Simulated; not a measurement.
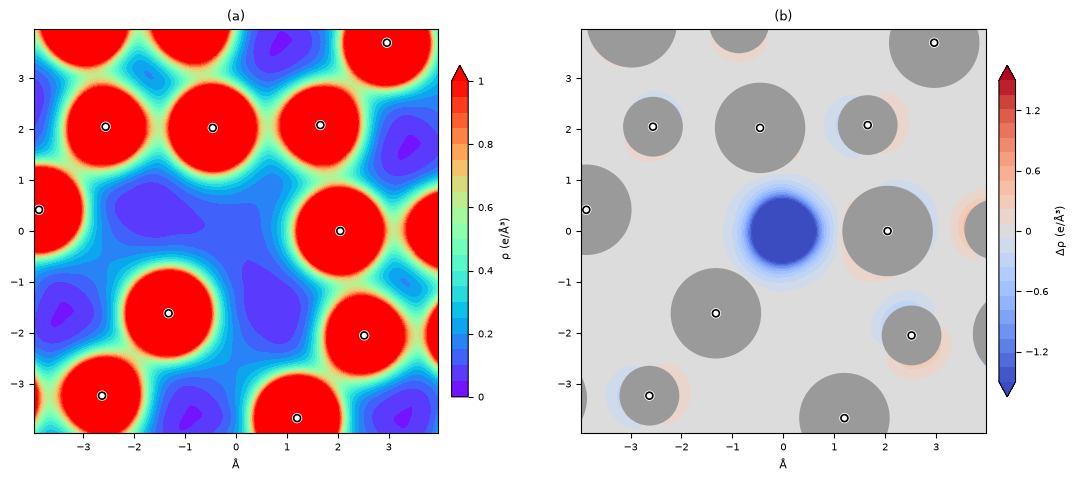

A point defect in SnO2, in a 48-site supercell (relaxed): (a) valence pseudo-density and (b) its difference from the perfect crystal, on a plane through the defect site (centre) and two of its neighbours; periodic copies of the defect may show near the edges. Circles mark nuclei; grey discs cover the cores in (b).

Host space group Imma; k mesh 1×2×2, Gaussian smearing of 0.05 eV; spin-polarised. The host cell comes from a database of computed structures, not from a measurement. Periodic copies of the defect are only 6.8 Å apart, so its states may overlap. The defect started at one place with small seeded moments; other sites and spin states weren't tried.

These are results of DFT PBE, scalar-relativistic, plane waves, PAW, not measurements.

Q: Which defect is it: interstitial H, an oxygen vacancy or a tin vacancy?

A: An oxygen vacancy: the site holds no atom, and the density that its bonds or shells gave is missing. Counted by group (filled d shells left out), the cell holds 6 valence electrons fewer than the perfect one, and no moment.

Timing: 3 timed runs behind this (inputs of 47 to 48 atoms) needed 13 s to 2.2 min of wall time each, on 4 threads of Arm Neoverse V2. Launch command: `dft run input.yaml --threads 4 --pin off --max-ram 10240MiB --backend cpu --events-out ev --progress --plain --runs-dir out`. The machines were shared with other jobs. The program was a development build.
